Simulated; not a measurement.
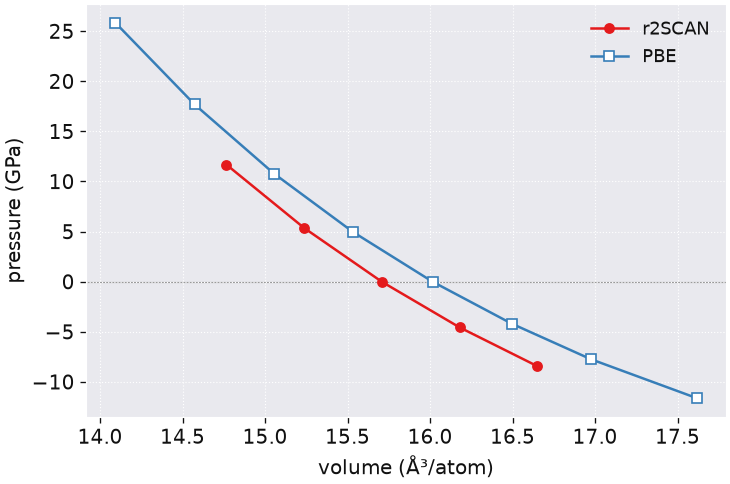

The plot gives the computed pressure against volume, with one curve for each functional, for TiPd (space group Pm-3m).

How it was computed, with an electronic-structure code: third-order Birch-Murnaghan fit to density functional energies at scaled volumes of the given relaxed cell, shape and atoms relaxed at each volume (as far as symmetry leaves them free); energies count from the fitted minimum; plane waves with PAW datasets, Γ-centred k mesh. All runs: no spin polarisation.

```json
{"setting": "k mesh", "value": "14×14×14"}
{"setting": "occupations", "value": "Gaussian"}
{"setting": "smearing width", "value": "0.1 eV"}
```

Settings that differ: r2SCAN: wave cutoff 500 eV; PBE: wave cutoff 420 eV.

Order the curves by fitted equilibrium volume, smallest first.

Answer. r2SCAN 15.71, PBE 16.01 Å³/atom.

Order the curves by fitted bulk modulus, smallest first.

Answer. PBE 151, r2SCAN 164 GPa.

For r2SCAN: what does the pressure do across the range?

Answer. It falls from 11.68 GPa at volume 14.766 Å³/atom to −8.44 GPa at 16.651 Å³/atom, and changes sign near 15.71 Å³/atom.

Run times: 13 of the runs behind this (inputs of 2 atoms) needed 3.5 to 37 s of wall time each (median 4 s), on one thread of Arm Neoverse V1 or Arm Neoverse V2. For example: PBE single point (7 runs), 3.5 to 4 s each; r2SCAN cell relaxation, 37 s. The times give a sense of scale, and aren't a controlled comparison. The hosts were shared, and the program was a development build.
